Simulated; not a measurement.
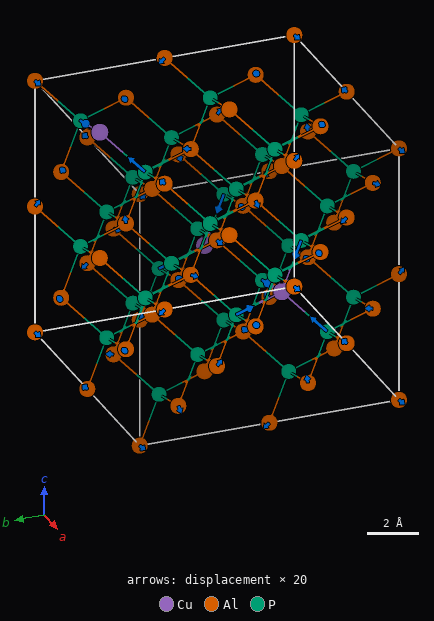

This is a relaxation of a defect cell of composition Al₁₅CuP₁₆. The starting structure is drawn; blue arrows show the displacements, 20 times their true length.

Style: ball-and-stick. Shown: the conventional cell (2 times the calculation's cell), from a free direction. Lengths and directions refer to the drawn axes.

Case: Cu on a Al site (a), charge +0, atoms relaxed at the host's cell.

Theory: DFT PBE, scalar-relativistic, plane waves, PAW.

The input:
```yaml
crystal:
  lattice:
    - [5.5073398859, 5.5073398859, 5.5073398859]
    - [-5.5073398859, 5.5073398859, -5.5073398859]
    - [-5.5073398859, -5.5073398859, 5.5073398859]
  atoms:
    - { symbol: Cu, position: [0.5, 0.75, 0.75], spin: 2.0 }
    - { symbol: Al, position: [0.5, 0.5, 0.0] }
    - { symbol: Al, position: [0.75, 0.5, 0.75] }
    - { symbol: Al, position: [0.5, 0.25, 0.25] }
    - { symbol: Al, position: [0.75, 0.25, 0.0] }
    - { symbol: Al, position: [0.0, 0.25, 0.75] }
    - { symbol: Al, position: [0.5, 0.0, 0.5] }
    - { symbol: Al, position: [0.75, 0.0, 0.25] }
    - { symbol: Al, position: [0.0, 0.0, 0.0] }
    - { symbol: Al, position: [0.25, 0.0, 0.75] }
    - { symbol: Al, position: [0.75, 0.75, 0.5] }
    - { symbol: Al, position: [0.0, 0.75, 0.25] }
    - { symbol: Al, position: [0.25, 0.75, 0.0] }
    - { symbol: Al, position: [0.0, 0.5, 0.5] }
    - { symbol: Al, position: [0.25, 0.5, 0.25] }
    - { symbol: Al, position: [0.25, 0.25, 0.5] }
    - { symbol: P, position: [0.75, 0.0, 0.0] }
    - { symbol: P, position: [0.75, 0.75, 0.25] }
    - { symbol: P, position: [0.0, 0.75, 0.0] }
    - { symbol: P, position: [0.75, 0.5, 0.5] }
    - { symbol: P, position: [0.0, 0.5, 0.25] }
    - { symbol: P, position: [0.25, 0.5, 0.0] }
    - { symbol: P, position: [0.75, 0.25, 0.75] }
    - { symbol: P, position: [0.0, 0.25, 0.5] }
    - { symbol: P, position: [0.25, 0.25, 0.25] }
    - { symbol: P, position: [0.5, 0.25, 0.0] }
    - { symbol: P, position: [0.0, 0.0, 0.75] }
    - { symbol: P, position: [0.25, 0.0, 0.5] }
    - { symbol: P, position: [0.5, 0.0, 0.25] }
    - { symbol: P, position: [0.25, 0.75, 0.75] }
    - { symbol: P, position: [0.5, 0.75, 0.5] }
    - { symbol: P, position: [0.5, 0.5, 0.75] }
  host:
    lattice:
      - [0.0, 2.7536699429, 2.7536699429]
      - [2.7536699429, 0.0, 2.7536699429]
      - [2.7536699429, 2.7536699429, 0.0]
    atoms:
      - { symbol: Al, position: [0.0, 0.0, 0.0] }
      - { symbol: P, position: [0.75, 0.75, 0.75] }
basis:
  ecutwfc: 420
  xc_grid: 2
kpoints:
  mp_grid: { grid: [2, 2, 2], shift: [0.5, 0.5, 0.5] }
hamiltonian:
  xc: pbe
scf:
  occupations: { method: gaussian, width: 0.01 }
output:
  forces: true
  stress: false
  eigenvalues: true
  populations: true
  charged_corrections:
    defect_position: [0.5, 0.75, 0.75]
    epsilon: [[10.3826, 0.0, 0.0], [0.0, 10.3826, 0.0], [0.0, 0.0, 10.3826]]
magnetization:
  spin_polarized: true
relax:
  adjacent_minimum: "off"
  f_tol: 0.025
  max_steps: 45
```

Command:
```bash
dft run input.yaml --threads 4 --pin off --max-ram 6144MiB --backend cpu --events-out ev --progress --plain --runs-dir out
```

Atoms of which element are displaced furthest, and by how much?

Phosphorus: up to 0.049 Å, against 0.019 Å for aluminium.

What happened in the run?

After 2 geometry steps the energy has fallen by 40.1 meV per cell of the calculation. The largest force component goes from 0.17 to 0.0049 eV/Å. The largest moves, 0.049 Å, are those of P17, P30, P31 and P32. P30 goes along [−1 1 1]. Largest moves by element: P 0.049 Å, Al 0.019 Å. Cu stays in place. The cell stays as it was. Near-neighbour distances that change, for instance: Cu1–P17 2.385 → 2.336 Å, Al10–P27 2.385 → 2.398 Å.

The PBE relaxation behind this (32 atoms in its input) took 32 s on 4 threads of Intel Xeon Platinum 8488C (Sapphire Rapids), with a peak memory of 1.8 GiB. The machine was shared, so the time is rough. The program was a development build.
